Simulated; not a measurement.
## Rh: a changed input and its effect

System: Rh (Fm-3m, 2 atoms in the cell).
Method of the first run: DFT PBEsol, scalar-relativistic, plane waves, PAW, no spin polarisation.

The structure derives from a Materials Project entry. Text and figures count atoms from 1; the logs count them from 0 in places.

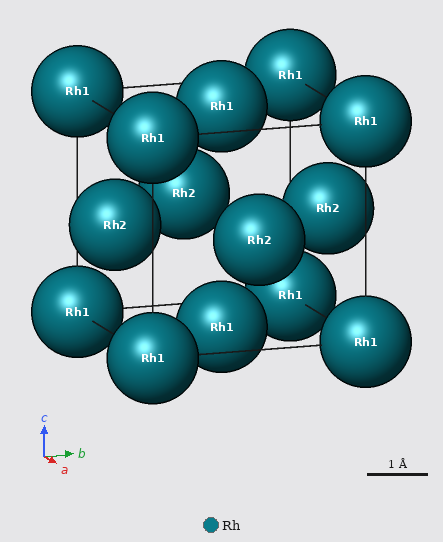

Fig. 1: The input geometry (spheres-only view of the cell 2 times as large as that of the calculation, set on its symmetry axes, seen slightly off an axis; atoms are numbered from 1 in the order of the input).

**Input, the first run**
```yaml
crystal:
  lattice:
    - [1.8900012867, 1.8900012867, 0.0]
    - [-1.8900012867, 1.8900012867, 0.0]
    - [0.0, 0.0, 3.7800025735]
  atoms:
    - { symbol: Rh, position: [0.0, 0.0, 0.0] }
    - { symbol: Rh, position: [0.5, 0.5, 0.5] }
basis:
  ecutwfc: 420
kpoints:
  mp_grid: { grid: [20, 20, 14] }
hamiltonian:
  xc: pbesol
scf:
  occupations: { method: gaussian, width: 0.1 }
output:
  forces: true
  stress: true
  eigenvalues: true
  write_density: true
  write_potential: true
  elf: true
  volumetric_format: npy
```

Launched with:
```bash
dft run input.yaml --threads 1 --pin off --max-ram 2560MiB --backend cpu --events-out ev --progress --plain --runs-dir out
```

Hardware: 1 thread of Intel Xeon (Sapphire Rapids), 32 GiB of memory available, shared host.

**Output, shortened to warnings, some set-up lines, iterations and results (the first run)**
```
Basis set: ecut = 420 eV, 513 PW (Γ), exchange–correlation on 36×36×54 points (8 copies of the dense FFT grid, shifted against one another)
Symmetry: 32 space group operations
k-points: 528 of 5600
Initial density: superposition of atomic densities (neutral atoms: chi_scale 0, normalization atom), corrected by the library's trained network
[...]
SCF iter   1: F=—  HF=-12677.502968 eV  |F-HF|=—  |Δ(HF+E_count)|=         —  Δρ=9.57e-3  dr2=2.01e-2  ethr=1.77e-3  ⟨swp⟩=4.8  Hψ=43146  notcnv=0
SCF iter   2: F=—  HF=-12677.500000 eV  |F-HF|=—  |Δ(HF+E_count)|=   2.97e-3  Δρ=4.84e-3  dr2=5.12e-3  ethr=5.92e-5  ⟨swp⟩=2.1  Hψ=19429  notcnv=0
SCF iter   3: F=—  HF=-12677.498184 eV  |F-HF|=—  |Δ(HF+E_count)|=   1.82e-3  Δρ=3.94e-4  dr2=1.65e-5  ethr=1.51e-5  ⟨swp⟩=2.0  Hψ=15727  notcnv=0
SCF iter   4: F=—  HF=-12677.498138 eV  |F-HF|=—  |Δ(HF+E_count)|=   4.59e-5  Δρ=8.42e-5  dr2=4.15e-7  ethr=4.85e-8  ⟨swp⟩=2.4  Hψ=19285  notcnv=0
SCF iter   5: F=-12677.498138 eV  HF=-12677.498138 eV  |F-HF|=1.66e-8  |Δ(HF+E_count)|=   4.96e-8  Δρ=1.41e-5  dr2=2.62e-8  ethr=1.22e-9  ⟨swp⟩=2.8  Hψ=21145  notcnv=0
SCF iter   6: F=-12677.498138 eV  HF=-12677.498138 eV  |F-HF|=1.76e-10  |Δ(HF+E_count)|=   6.29e-9  Δρ=2.02e-6  dr2=3.34e-10  ethr=7.70e-11  ⟨swp⟩=5.6  Hψ=64690  notcnv=0
SCF 1 converged in 6 iterations: F = -12677.498138 eV  dr2 = 3.34e-10
SCF converged after 6 iterations
Free energy (F): -12677.498138 eV
Harris-Foulkes:  -12677.498138 eV  (|F-HF|=1.76e-10)
Internal energy: -12677.485832 eV  (E = F + TS)
E sigma→0 (E₀):  -12677.491985 eV
Entropy (-TS):   -0.012306 eV (-6.153 meV/atom)
Fermi energy:    22.764812 eV
--- Per-component energies (eV) ---
  E_band       = -159.682882
  E_kinetic    = 1147.459429
  E_local      = -3082.353686  (includes V_loc(G=0)·N_el)
  E_nonlocal   = 712.528883
  E_hartree    = 1081.217131
  E_xc         = -441.705304
  E_vxc        = -556.574326  (∫ρ·V_xc dr)
  E_paw        = -7047.599179  (= ΣΔE_a)
  E_vpaw       = -543.179797  (= ΣTr[D̂ρ^β])
  E_aug_tail   = 0.001603  (compensation charges beyond the density's cutoff)
  E_ewald      = -5047.587108
  E_core_change = 0.552399  (= ΣΔE_core)
  E_smearing   = -0.012306  (= −TS)
  E_closure    = 0.000000  (closes the sum)
  Σ components = -12677.498138   (vs F -12677.498138, Δ=0.00e0)
--- Forces (eV/Å), atoms counted from 1 ---
  atom   1  Rh    -0.00000000     0.00000000     0.00000000
  atom   2  Rh    -0.00000000     0.00000000    -0.00000000
  max |Σ_I F_I| component: 1.87e-29 eV/Å
--- Stress (GPa, compression-positive) ---
       -0.069395      -0.000000       0.000000
       -0.000000      -0.069395       0.000000
        0.000000       0.000000       0.133419
  P = ⅓ Tr σ = -0.0018 GPa (-0.018 kbar)
```

For the second run the input was changed thus:
```diff
-  ecutwfc: 420
+  ecutwfc: "18.4 Ry"
-  mp_grid: { grid: [20, 20, 14] }
+  mp_grid: { grid: [20, 20, 14], shift: [0.5, 0.5, 0.5] }
+  algorithm: density_mixing
-  write_density: true
-  write_potential: true
-  elf: true
-  volumetric_format: npy
```

Predict how the results change.

The free energy of the second run is 1596.6 meV per atom higher, the joint effect of these numerical settings. The pressure goes from 0.00 to 14.08 GPa. The number of SCF iterations is the same. The irreducible k-points go from 528 to 385. The plane waves at Γ go from 513 to 229. On the same kind of shared host the second run took about 0.4 times as long.

**Output, shortened to warnings, some set-up lines, iterations and results (the second run)**
```
Warning: basis.ecutwfc = 250.34475346308957 eV is below the records' recommended 420 eV, and the density's cutoff is lower with it unless basis.ecutrho_ratio is high enough to keep the records' density cutoff: compare with a run at a higher cutoff
Basis set: ecut = 250.34475346308957 eV, 229 PW (Γ), exchange–correlation on 30×30×40 points (8 copies of the dense FFT grid, shifted against one another)
Symmetry: 32 space group operations
k-points: 385 of 5600
Initial density: superposition of atomic densities (neutral atoms: chi_scale 0, normalization atom), corrected by the library's trained network
[...]
SCF iter   1: F=—  HF=-12674.439993 eV  |F-HF|=—  |Δ(HF+E_count)|=         —  Δρ=5.36e-2  dr2=3.62e-1  ethr=1.77e-3  ⟨swp⟩=4.6  Hψ=29681  notcnv=0
SCF iter   2: F=—  HF=-12674.329982 eV  |F-HF|=—  |Δ(HF+E_count)|=   1.10e-1  Δρ=2.50e-2  dr2=6.77e-2  ethr=1.07e-3  ⟨swp⟩=2.6  Hψ=14941  notcnv=0  defer=68
SCF iter   3: F=—  HF=-12674.304535 eV  |F-HF|=—  |Δ(HF+E_count)|=   2.54e-2  Δρ=2.09e-3  dr2=5.57e-4  ethr=1.99e-4  ⟨swp⟩=2.0  Hψ=16020  notcnv=0  defer=68
SCF iter   4: F=—  HF=-12674.304821 eV  |F-HF|=—  |Δ(HF+E_count)|=   2.86e-4  Δρ=1.18e-4  dr2=7.14e-7  ethr=1.64e-6  ⟨swp⟩=2.0  Hψ=12611  notcnv=0  defer=68
SCF iter   5: F=—  HF=-12674.304890 eV  |F-HF|=—  |Δ(HF+E_count)|=   6.87e-5  Δρ=2.81e-5  dr2=1.63e-7  ethr=2.10e-9  ⟨swp⟩=2.0  Hψ=14603  notcnv=0  defer=68
SCF iter   6: F=-12674.304890 eV  HF=-12674.304890 eV  |F-HF|=6.46e-10  |Δ(HF+E_count)|=   3.76e-8  Δρ=3.13e-6  dr2=1.05e-9  ethr=2.94e-10  ⟨swp⟩=4.5  Hψ=25154  notcnv=0
SCF 1 converged in 6 iterations: F = -12674.304890 eV  dr2 = 1.05e-9
SCF converged after 6 iterations
Free energy (F): -12674.304890 eV
Harris-Foulkes:  -12674.304890 eV  (|F-HF|=6.46e-10)
Internal energy: -12674.292638 eV  (E = F + TS)
E sigma→0 (E₀):  -12674.298764 eV
Entropy (-TS):   -0.012252 eV (-6.126 meV/atom)
Fermi energy:    22.778427 eV
--- Per-component energies (eV) ---
  E_band       = -165.412951
  E_kinetic    = 1162.898830
  E_local      = -3070.367886  (includes V_loc(G=0)·N_el)
  E_nonlocal   = 693.348552
  E_hartree    = 1072.912352
  E_xc         = -444.687781
  E_vxc        = -560.497602  (∫ρ·V_xc dr)
  E_paw        = -7041.371532  (= ΣΔE_a)
  E_vpaw       = -536.630536  (= ΣTr[D̂ρ^β])
  E_aug_tail   = 0.009535  (compensation charges beyond the density's cutoff)
  E_ewald      = -5047.587108
  E_core_change = 0.552399  (= ΣΔE_core)
  E_smearing   = -0.012252  (= −TS)
  E_closure    = -0.000000  (closes the sum)
  Σ components = -12674.304890   (vs F -12674.304890, Δ=0.00e0)
--- Forces (eV/Å), atoms counted from 1 ---
  atom   1  Rh     0.00000000    -0.00000000     0.00000000
  atom   2  Rh    -0.00000000    -0.00000000     0.00000000
  max |Σ_I F_I| component: 1.89e-29 eV/Å
--- Stress (GPa, compression-positive) ---
       14.095302       0.000000       0.000000
       -0.000000      14.095302       0.000000
        0.000000       0.000000      14.054687
  P = ⅓ Tr σ = 14.0818 GPa (140.818 kbar)
```

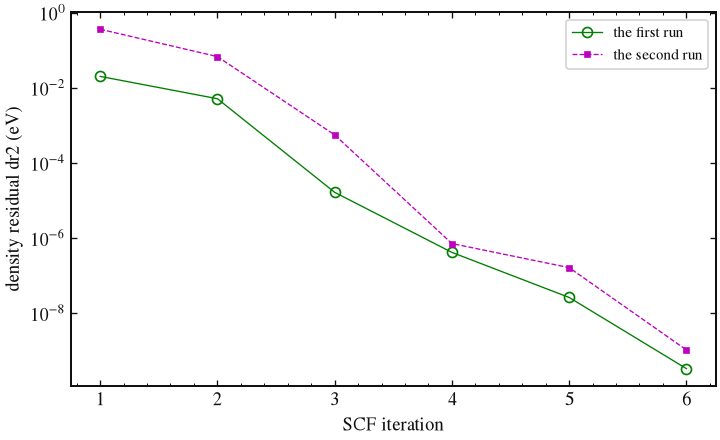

Fig. 2: Convergence of the two runs: density residual dr2 against the SCF iteration. The first run takes 6 iterations in all, and the second run takes 6.

**The two runs side by side**

```tsv
quantity	the first run	the second run
outcome	converged	converged
free energy per atom (eV)	−6338.7491	−6337.1524
energy per atom, smearing taken to zero (eV)	−6338.7460	−6337.1494
gap on the mesh (eV)	0.00	0.00
pressure (GPa)	0.00	14.08
largest force (eV/Å)	0.000	0.000
SCF iterations	6	6
irreducible k-points	528	385
plane waves at Γ	513	229
wall time (shared host)	12 s	4.6 s
```

For the second run: These settings are looser than, or depart from, a standard set-up, so the numbers are not reference values for this system. Warnings: the cutoff is below the recommended one.
